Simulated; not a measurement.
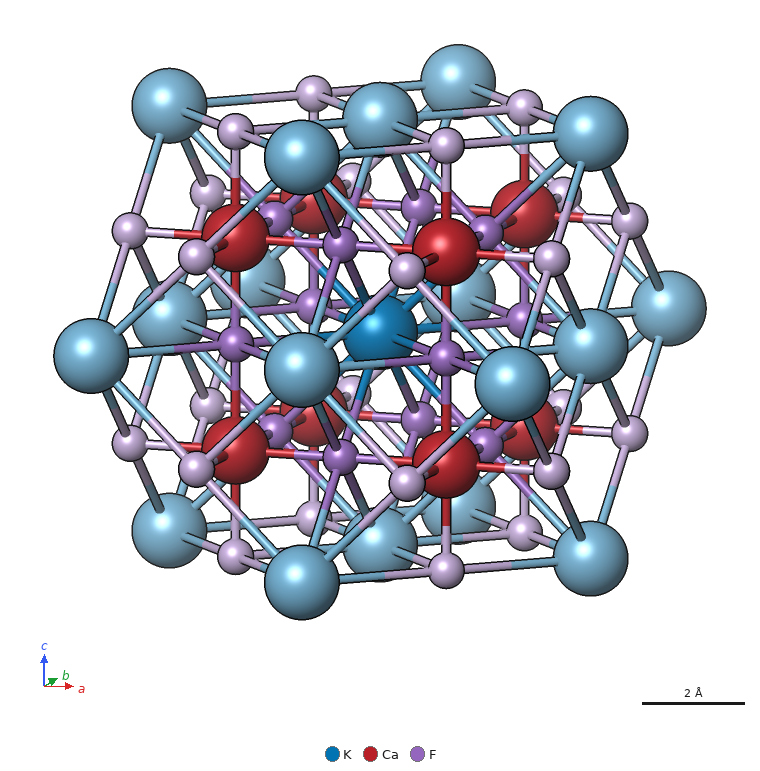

The input geometry (ball-and-stick view of the cell of the calculation, seen slightly off an axis; neighbours outside the cell are drawn fainter). An atom can appear more than once, as a periodic image.

**Band-structure calculation of KCaF₃**

System: KCaF₃ (P4/mmm, 5 atoms in the cell).
Method: DFT, r2SCAN, plane waves, PAW, no spin polarisation.

The structure derives from a Materials Project entry. The geometry comes from this level: r2SCAN (a point of a series of strains). It belongs to a series of runs on one base structure; here: uniaxial_z strain -3.9%.

Log
```
scf.n_extra_bands = 5 over 20 filled bands (N_el = 40.0): the run solves 25 bands
Engine: dft, aarch64-unknown-linux-gnu
Pseudopotentials: kind: paw
Pseudopotential: K, paw, valence charge 9, recommended cutoff 500 eV (meta_gga), K.paw
Pseudopotential: Ca, paw, valence charge 10, recommended cutoff 500 eV (meta_gga), Ca.paw
Pseudopotential: F, paw, valence charge 7, recommended cutoff 500 eV (meta_gga), F.paw
Functional definition: r2SCAN
  parameter k0 = 0.174
  parameter k1 = 0.065
  parameter a1 = 4.9479
  exchange = r2scan_x(k0 = k0, k1 = k1, a1 = a1)
  correlation = r2scan_c
Crystal: 5 atoms, lattice volume = 82.777 Å³
Basis set: ecut = 500 eV, 2075 PW (Γ), exchange–correlation on 144×144×128 points (64 copies of the dense FFT grid, shifted against one another)
Bands: 25, of which v1, the nominal top of the filled ones, is band 20 counted from 1 (19 counted from 0)
Symmetry: 16 space group operations
Space group: P4/mmm (ITA 123), of the structure as read, at distance tolerance 4.4e-5 Å
k-points: 40 of 216
Non-local potential: K, projectors of the file, l = 0: 3, l = 1: 2, l = 2: 2
Non-local potential: Ca, projectors of the file, l = 0: 3, l = 1: 2, l = 2: 2
Non-local potential: F, projectors of the file, l = 0: 2, l = 1: 2, l = 2: 1
PAW form: soft (Blöchl's): semilocal exchange-correlation on the pseudo side does not see the compensation charge
PAW frozen core: K, regenerated for the run's functional (the file was generated under x = pbe(κ = 0.804, μ = 0.2195149727645171), c = pbe(β = 0.06672455060314922))
PAW frozen core: Ca, regenerated for the run's functional (the file was generated under x = pbe(κ = 0.804, μ = 0.2195149727645171), c = pbe(β = 0.06672455060314922))
PAW frozen core: F, regenerated for the run's functional (the file was generated under x = pbe(κ = 0.804, μ = 0.2195149727645171), c = pbe(β = 0.06672455060314922))
PAW one-centre angular grid: K, 302 points (default); XC on 160 Gauss nodes
PAW one-centre angular grid: Ca, 302 points (default); XC on 160 Gauss nodes
PAW one-centre angular grid: F, 302 points (default); XC on 160 Gauss nodes
Initial density: superposition of atomic densities (neutral atoms: chi_scale 0, normalization atom), corrected by the library's trained network
Initial wavefunctions: pseudopotential atomic-orbital guess
Functional: x = r2scan, c = r2scan; τ floored in thin density (d = 2e-4 eV/Å³)
SCF iter   1: F=—  HF=-5802.977610 eV  |F-HF|=—  |Δ(HF+E_count)|=         —  Δρ=8.11e-3  dr2=5.18e-2  dr2_τ=1.03e-1  ethr=1.77e-3  ⟨swp⟩=5.2  Hψ=4091  notcnv=0  defer=90
preconditioner: auto → Resta (q_TF=auto, 2.417 Å⁻¹)  ε∞=2.7  [insulator: Δε(μ)=7.604 eV  Ē_g=18.937 eV  n_scr=18 (ndim 8)  ℏωp=24.5 eV  f_vac=0.083  ε∞_Penn≈2.7]
SCF iter   2: F=—  HF=-5803.102288 eV  |F-HF|=—  |Δ(HF+E_count)|=   1.25e-1  Δρ=3.66e-3  dr2=4.61e-3  dr2_τ=1.12e-3  ethr=1.29e-4  ⟨swp⟩=2.9  Hψ=2251  notcnv=0  defer=88
SCF iter   3: F=—  HF=-5803.101652 eV  |F-HF|=—  |Δ(HF+E_count)|=   6.37e-4  Δρ=1.40e-3  dr2=1.02e-3  dr2_τ=1.24e-4  ethr=1.15e-5  ⟨swp⟩=3.7  Hψ=1801  notcnv=0  defer=118
SCF iter   4: F=—  HF=-5803.101378 eV  |F-HF|=—  |Δ(HF+E_count)|=   2.73e-4  Δρ=2.66e-4  dr2=2.99e-5  dr2_τ=6.16e-6  ethr=2.54e-6  ⟨swp⟩=2.4  Hψ=1666  notcnv=0  defer=116
SCF iter   5: F=—  HF=-5803.101389 eV  |F-HF|=—  |Δ(HF+E_count)|=   1.08e-5  Δρ=5.35e-5  dr2=1.84e-6  dr2_τ=2.39e-7  ethr=7.49e-8  ⟨swp⟩=3.0  Hψ=1805  notcnv=0  defer=96
SCF iter   6: F=—  HF=-5803.101389 eV  |F-HF|=—  |Δ(HF+E_count)|=   4.68e-7  Δρ=3.36e-5  dr2=5.45e-7  dr2_τ=6.15e-8  ethr=4.60e-9  ⟨swp⟩=2.0  Hψ=1680  notcnv=0  defer=95
SCF iter   7: F=-5803.101389 eV  HF=-5803.101389 eV  |F-HF|=7.28e-9  |Δ(HF+E_count)|=   5.05e-8  Δρ=5.41e-6  dr2=2.45e-8  dr2_τ=3.43e-9  ethr=2.50e-10  ⟨swp⟩=12.6  Hψ=8957  notcnv=0
SCF 1 converged in 7 iterations: F = -5803.101389 eV  dr2 = 2.45e-8
  greatest PAW one-centre occupation: 0.995 electrons in one spin orbital (limit 2), on the Ca atom at site 1 (counted from 0), in its partial waves of l = 0
NSCF: frozen V_eff on 5 k-points
SCF converged after 7 iterations
Free energy (F): -5803.101389 eV
Harris-Foulkes:  -5803.101389 eV  (|F-HF|=7.28e-9)
Internal energy: -5803.101389 eV  (E = F + TS)
E sigma→0 (E₀):  -5803.101389 eV
Fermi energy:    1.199058 eV
--- Per-component energies (eV) ---
  E_band       = -373.761005
  E_kinetic    = 1162.154681
  E_local      = -3145.308312  (includes V_loc(G=0)·N_el)
  E_nonlocal   = 294.153130
  E_hartree    = 1147.626126
  E_xc         = -512.004290
  E_vxc        = -734.694584  (∫ρ·V_xc dr)
  E_paw        = -2260.921365  (= ΣΔE_a)
  E_vpaw       = -294.712545  (= ΣTr[D̂ρ^β])
  E_aug_tail   = 0.003221  (compensation charges beyond the density's cutoff)
  E_vtau       = 49.387101  (kinetic-family band-sum trace: ∫τ·v_τ [+ j·A + Jᵃ·Aᵃ] dr)
  E_ewald      = -2488.293556
  E_core_change = -0.511025  (= ΣΔE_core)
  E_smearing   = -0.000000  (= −TS)
  E_closure    = -0.000000  (closes the sum)
  Σ components = -5803.101389   (vs F -5803.101389, Δ=0.00e0)
--- Forces (eV/Å), atoms counted from 1 ---
  atom   1  K      0.00000000    -0.00000000    -0.00000000
  atom   2  Ca     0.00000000     0.00000000     0.00000000
  atom   3  F     -0.00000000    -0.00000000     0.00000000
  atom   4  F      0.00000000     0.00000000     0.00000000
  atom   5  F      0.00000000    -0.00000000    -0.00000000
  max |Σ_I F_I| component: 9.15e-29 eV/Å
--- Stress (GPa, compression-positive) ---
        0.814607       0.000000       0.000000
        0.000000       0.814607       0.000000
        0.000000       0.000000       6.096728
  P = ⅓ Tr σ = 2.5753 GPa (25.753 kbar)
--- Band table (eV; the first three rows and the last of 40) ---
  k-point 0: bands = ["-34.9941", "-26.1844", "-19.3018", "-19.1026", "-19.0499", "-15.3853", "-15.3170", "-15.3170", "-8.8809", "-8.8809", "-8.8637", "0.2789", "0.2789", "0.4300", "0.7350", "0.7350", "0.8233", "1.0775", "1.0775", "1.1078", "8.5215", "11.0854", "11.2124", "11.2565", "11.2565"]
  k-point 1: bands = ["-34.9909", "-26.1827", "-19.4575", "-19.1113", "-19.0489", "-15.3143", "-15.3143", "-15.1117", "-8.8774", "-8.8774", "-8.8740", "0.2833", "0.2833", "0.2875", "0.6778", "0.6778", "0.7801", "0.8094", "1.0579", "1.0579", "8.9093", "11.1906", "11.4188", "11.4732", "11.4732"]
  k-point 2: bands = ["-34.9845", "-26.1794", "-19.7333", "-19.1195", "-19.0469", "-15.3091", "-15.3091", "-14.5971", "-8.8944", "-8.8704", "-8.8704", "-0.1988", "0.3078", "0.3078", "0.4573", "0.5429", "0.5429", "0.6958", "1.0270", "1.0270", "9.8797", "11.4422", "11.6917", "11.9693", "11.9693"]
  k-point 39: bands = ["-34.9676", "-26.1705", "-19.8522", "-19.4676", "-19.4676", "-14.5982", "-14.5982", "-14.3421", "-8.9620", "-8.9431", "-8.9431", "-0.5719", "-0.2647", "-0.2647", "-0.2463", "-0.0786", "-0.0768", "1.1917", "1.1917", "1.1991", "12.0194", "12.0920", "12.0920", "12.5386", "12.7014"]
```

File rho_z.tsv
```
# z_ang	rho[e/angstrom^3]
# format = dft-planar-average/11
# lattice	4.416024571	0.000000000	0.000000000
# lattice	0.000000000	4.416024571	0.000000000
# lattice	0.000000000	0.000000000	4.244682818
# sites	5
# site	19	2.208012286	2.208012286	2.122341409
# site	20	0.000000000	0.000000000	0.000000000
# site	9	0.000000000	2.208012286	0.000000000
# site	9	0.000000000	0.000000000	2.122341409
# site	9	2.208012286	0.000000000	0.000000000
0.000000	1.340369e0
0.132646	1.244700e0
0.265293	9.978088e-1
0.397939	6.979967e-1
0.530585	4.412311e-1
0.663232	2.656433e-1
0.795878	1.599148e-1
0.928524	1.049225e-1
1.061171	8.658419e-2
1.193817	9.703442e-2
1.326463	1.369966e-1
1.459110	2.110150e-1
1.591756	3.243325e-1
1.724402	4.758526e-1
1.857049	6.403701e-1
1.989695	7.686563e-1
2.122341	8.167977e-1
2.254988	7.686563e-1
2.387634	6.403701e-1
2.520280	4.758526e-1
2.652927	3.243325e-1
2.785573	2.110150e-1
2.918219	1.369966e-1
3.050866	9.703442e-2
3.183512	8.658419e-2
3.316158	1.049225e-1
3.448805	1.599148e-1
3.581451	2.656433e-1
3.714097	4.412311e-1
3.846744	6.979967e-1
3.979390	9.978088e-1
4.112036	1.244700e0
```

File v_z.tsv
```
# z_ang	v_es[eV]	v_tot[eV]
# format = dft-planar-average/11
# xc	r2scan
# density_cutoff_ev	2000
# datasets	K=:simpson_from_first_knot:soft:shift=0	Ca=:simpson_from_first_knot:soft:shift=0	F=:simpson_from_first_knot:soft:shift=0
# lattice	4.416024571	0.000000000	0.000000000
# lattice	0.000000000	4.416024571	0.000000000
# lattice	0.000000000	0.000000000	4.244682818
# sites	5
# site	19	2.208012286	2.208012286	2.122341409
# site	20	0.000000000	0.000000000	0.000000000
# site	9	0.000000000	2.208012286	0.000000000
# site	9	0.000000000	0.000000000	2.122341409
# site	9	2.208012286	0.000000000	0.000000000
0.000000	-3.783499e0	-1.703161e1
0.132646	-3.313702e0	-1.638830e1
0.265293	-1.903059e0	-1.437848e1
0.397939	2.413470e-1	-1.119306e1
0.530585	2.726445e0	-7.415279e0
0.663232	4.973890e0	-3.781166e0
0.795878	6.171808e0	-1.161178e0
0.928524	6.668588e0	2.267651e-1
1.061171	6.890545e0	6.109668e-1
1.193817	6.757893e0	5.143157e-1
1.326463	6.323079e0	-4.038493e-1
1.459110	5.372345e0	-2.336081e0
1.591756	3.846018e0	-4.792451e0
1.724402	2.243990e0	-7.266991e0
1.857049	9.198062e-1	-9.276631e0
1.989695	6.605992e-2	-1.053264e1
2.122341	-2.138318e-1	-1.091779e1
2.254988	6.605992e-2	-1.053264e1
2.387634	9.198062e-1	-9.276631e0
2.520280	2.243990e0	-7.266991e0
2.652927	3.846018e0	-4.792451e0
2.785573	5.372345e0	-2.336081e0
2.918219	6.323079e0	-4.038493e-1
3.050866	6.757893e0	5.143157e-1
3.183512	6.890545e0	6.109668e-1
3.316158	6.668588e0	2.267651e-1
3.448805	6.171808e0	-1.161178e0
3.581451	4.973890e0	-3.781166e0
3.714097	2.726445e0	-7.415279e0
3.846744	2.413470e-1	-1.119306e1
3.979390	-1.903059e0	-1.437848e1
4.112036	-3.313702e0	-1.638830e1
```

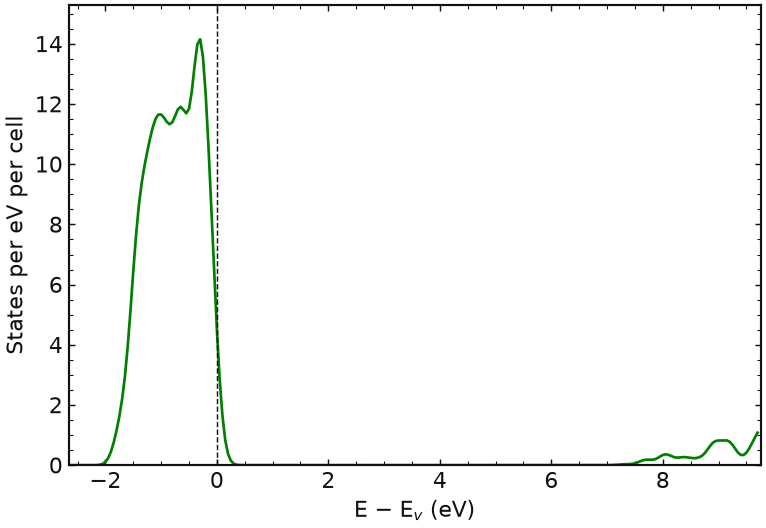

Density of states (the curve is built from the levels of the k mesh with Gaussians 0.3 eV wide, which also blur the band edges), with energies from the valence-band top. There is a gap of 7.32 eV on the k-point mesh. Small ripples come from the finite k-point mesh.

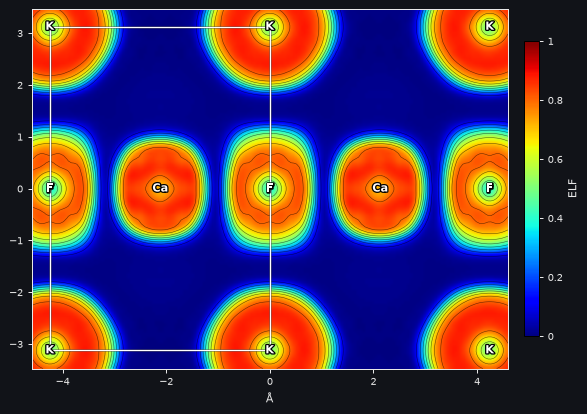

Electron localisation function on the (11̄0) plane of the conventional cell. Ca–F (2.12 Å): the ELF peaks at about 0.80 in the valence shell of F, 0.6 Å from its nucleus, and drops to about 0.05 between the two atoms. K–F (3.12 Å): the ELF is about 0 at the midpoint, as expected for two separate closed shells. The strong features right at K and Ca lie inside the PAW spheres (semicore, d or f shells) and say nothing about bonding. In a PAW calculation such maps are meaningful between the atoms, not at the nuclei.

This output came from the following input.

Input file
```yaml
crystal:
  lattice:
    - [4.4160245713, 0.0, 0.0]
    - [0.0, 4.4160245713, 0.0]
    - [0.0, 0.0, 4.244682818]
  atoms:
    - { symbol: K, position: [0.5, 0.5, 0.5] }
    - { symbol: Ca, position: [0.0, 0.0, 0.0] }
    - { symbol: F, position: [0.0, 0.5, 0.0] }
    - { symbol: F, position: [0.0, 0.0, 0.5] }
    - { symbol: F, position: [0.5, 0.0, 0.0] }
kpoints:
  mp_grid: { grid: [6, 6, 6] }
  band_path:
    path:
      - [0.0, 0.0, 0.0]
      - [0.0, 0.5, 0.0]
      - [0.5, 0.5, 0.0]
      - [0.5, 0.5, 0.5]
      - [-0.5, -0.5, 0.489583]
    npoints: 1
hamiltonian:
  xc: r2scan
scf:
  occupations: { method: fixed }
  n_extra_bands: 5
output:
  forces: true
  stress: true
  eigenvalues: true
  write_density: true
  write_potential: true
  elf: true
  volumetric_format: npy
```

Run as:
```bash
dft run input.yaml --threads 4 --pin off --max-ram 4608MiB --backend cpu --events-out ev --progress --plain --runs-dir out
```

Results in brief

```csv
quantity,value
outcome,converged
space group (tolerance 0.01 Å),P4/mmm (123)
electrons treated,40
free energy,−5803.1014 eV
Fermi energy,1.199 eV
gap on the k-point mesh,7.32 eV
pressure,2.58 GPa
largest force (length of the vector),under 0.001 eV/Å
hardware,"4 threads of Arm Neoverse V1, 24 GiB of memory available, shared host"
wall time,4.9 s (CPU time 18 s)
peak memory,0.59 GiB
```
